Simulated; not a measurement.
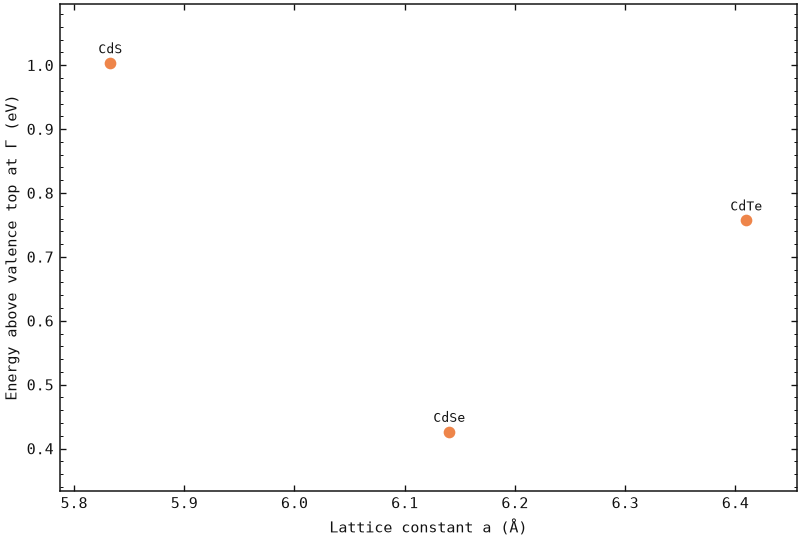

Lowest conduction level at Γ, counted from the valence-band top at Γ, for three zincblende crystals against the lattice constant, each in its database cell. All by LAPW with PBEsol, without spin-orbit coupling, no moments; potentials: all-electron LAPW.

### How does the value at Γ change from S to Te?

CdS 1.00, CdSe 0.43 and CdTe 0.76 eV: it doesn't move in one direction down the group.

| compound | a (Å) | k mesh | Γ (eV) |
| --- | --- | --- | --- |
| CdS | 5.833 | 8×8×8 | 1.00 |
| CdSe | 6.141 | 8×8×8 | 0.43 |
| CdTe | 6.410 | 7×7×7 | 0.76 |

LDA, GGA and most meta-GGA functionals understate gaps. Spin-orbit coupling is left out, which matters for Te and Se. The usual form of CdS is wurtzite, though both occur. The usual form of CdSe is wurtzite, though both occur. The cells aren't all at rest for this functional, so they lie at different pressures.

Run times: 3 timed runs behind this (PBEsol single point; inputs of 2 atoms) took 13 to 27 s of wall time each, on one thread of Arm Neoverse V1 or Intel Xeon at 2.5 GHz (Skylake/Cascade Lake). The hosts were shared with other jobs. The program was a development build.
